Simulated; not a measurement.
A series of calculations on Au

**1. A change**

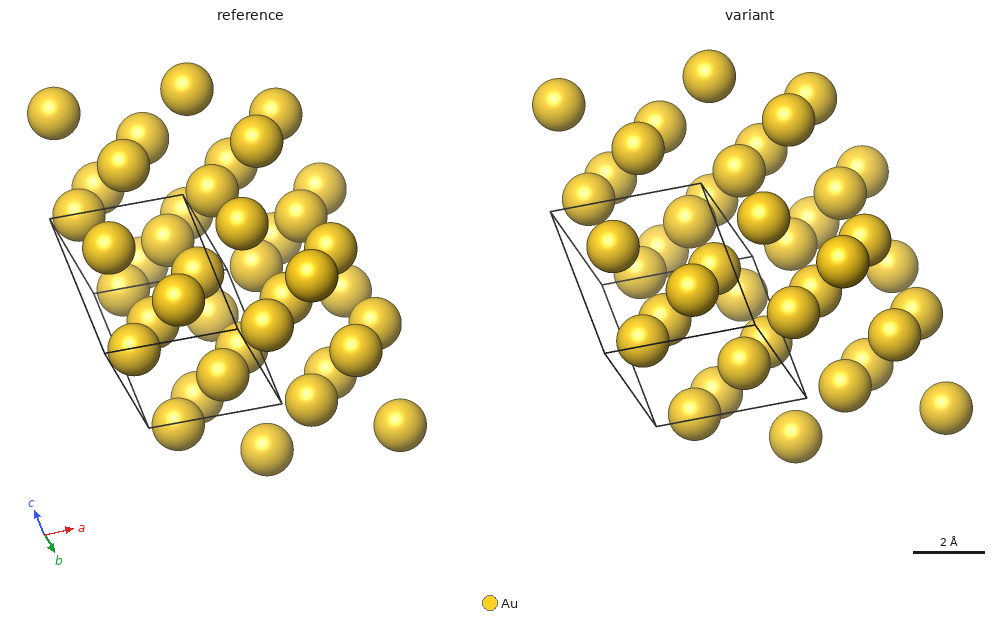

Left: a symmetric starting cell of Au. Right: the same structure after one change, at the same scale. A spheres-only model of the conventional cell (2 times the calculation's cell), repeated 2 × 2 × 2 with one cell outlined, seen from a free direction. Lengths and directions refer to the drawn axes.

The calculation used DFT PBE, scalar-relativistic, plane waves, PAW. (plane-wave cutoff 420 eV; k-point mesh 16 × 16 × 8; occupations gaussian; smearing width 0.1 eV; no spin polarisation)

Which change leads from the left to the right?

Answer. The cell is strained by +15.4 % along [3 1 1], +3.6 % along [0 1 −2], −4.1 % along [1 −3 −1] (volume +14.7 %) and atoms are displaced by 0.16 Å relative to the cell. No relaxation follows. The starting cell wasn't computed here and needn't be at equilibrium, so the pressure needn't be due to the change alone.

How do the computed properties respond?

Answer. Some distances before and after: Au–Au 2.736 → 3.235 Å, Au–Au 2.818 → 2.799 to 3.133 Å, Au–Au 2.982 → 2.826 Å, Au–Au 3.001 → 2.863 Å. The space group stays P-1 (No. 2). The pressure is −6.4 GPa (not all of it need come from the change, since the unchanged cell can be under pressure at this level too). The principal stresses (compression positive) are −3.0 GPa along [2 −3 0], −7.2 GPa along [1 1 −2], −9.1 GPa along [3 2 2]. The largest forces, 0.58 eV/Å, act on 2 Au atoms of the calculation's cell. The forces mostly point back along the displacements (cosine −0.92).

**2. Distortion**

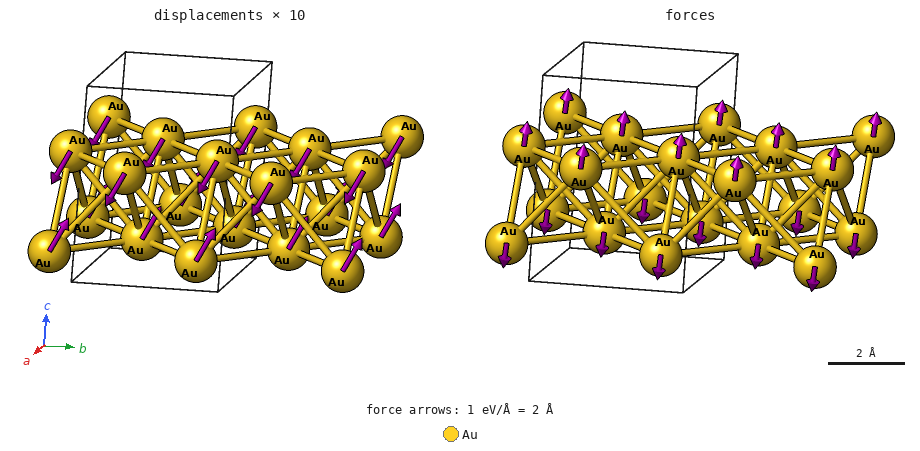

Left: a symmetric starting cell of Au, with purple arrows for the displacements applied to it (without the part that the change of the cell carries along). Right: the displaced structure with the computed forces. Besides, the cell is strained by +7.2 % along [1 −1 1], +4.1 % along [0 3 2], +1.5 % roughly along [3 1 0] (volume +13.3 %). A ball-and-stick model of the conventional cell (2 times the calculation's cell), repeated 2 × 2 × 1 with one cell outlined, seen slightly off an axis. Lengths and directions refer to the drawn axes.

The calculation used DFT PBE, scalar-relativistic, plane waves, PAW. (plane-wave cutoff 420 eV; k-point mesh 16 × 16 × 8; occupations gaussian; smearing width 0.1 eV; no spin polarisation)

> Where do the forces point?

Atoms are displaced by 0.10 Å relative to the cell. No relaxation follows. The starting cell wasn't computed here and needn't be at equilibrium, so the pressure needn't be due to the change alone. Near-neighbour distances before and after: Au–Au 2.736 → 3.077 Å, Au–Au 2.818 → 2.885 to 2.948 Å, Au–Au 2.982 → 3.111 Å, Au–Au 3.001 → 2.927 Å. The space group stays P-1 (No. 2). The pressure is −8.7 GPa (not all of it need come from the change, since the unchanged cell can be under pressure at this level too). The principal stresses (compression positive) are −7.6 GPa roughly along [3 2 0], −8.5 GPa roughly along [0 1 1], −10.0 GPa along [3 −2 2]. The largest forces, 0.36 eV/Å, act on 2 Au atoms of the calculation's cell. The forces mostly point back along the displacements (cosine −0.91).

**3. Distortion**

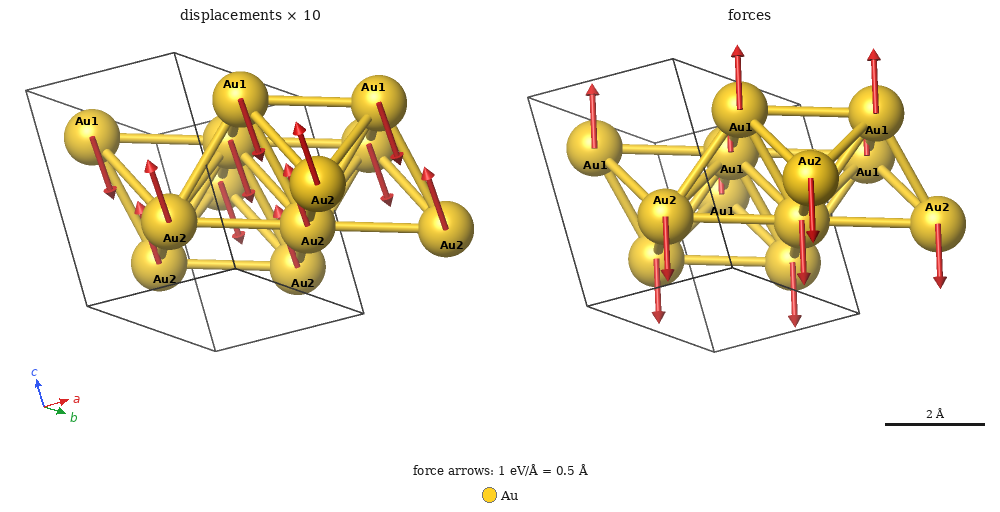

Left: a symmetric starting cell of Au, with red arrows for the displacements applied to it (without the part that the change of the cell carries along). Right: the displaced structure with the computed forces. Besides, the cell is strained by −1.5 % roughly along [2 3 0], −2.0 % roughly along [3 −1 2], −6.1 % along [1 −1 −1] (volume −9.3 %). The picture is a ball-and-stick view of the conventional cell (2 times the calculation's cell), repeated 2 × 1 × 1 with one cell outlined, seen from a free direction. Lengths and directions refer to the drawn axes.

Method: DFT PBE, scalar-relativistic, plane waves, PAW. (plane-wave cutoff 420 eV; k-point mesh 16 × 16 × 8; occupations gaussian; smearing width 0.1 eV; no spin polarisation)

How do the forces relate to the distortion?

Atoms are displaced by 0.15 Å relative to the cell: Au2 0.15 Å along [2 −3 3]. No relaxation follows. The starting cell wasn't computed here and needn't be at equilibrium, so the pressure needn't be due to the change alone. Some distances before and after: Au–Au 2.982 → 2.643 Å, Au–Au 3.052 → 2.800 Å, Au–Au 2.917 → 2.676 Å, Au–Au 2.736 → 2.881 Å. The space group stays P-1 (No. 2). The pressure is 20.8 GPa (not all of it need come from the change, since the unchanged cell can be under pressure at this level too). The principal stresses (compression positive) are 27.9 GPa along [2 −2 1], 18.8 GPa along [3 2 −1], 15.9 GPa along [1 2 2]. The largest forces, 2.7 eV/Å, act on Au1 and Au2; on Au1 it points roughly along [1 0 2]. The forces mostly point back along the displacements (cosine −0.80).

Timing: 3 timed runs behind this (PBE single point; inputs of 2 atoms) took 36 to 58 s of wall time each, on one thread (processor not recorded). Launch command: `dft run input.yaml --threads 1 --pin off --max-ram 1331MiB --backend cpu --events-out ev --progress --plain --runs-dir out`. The program was a development build.
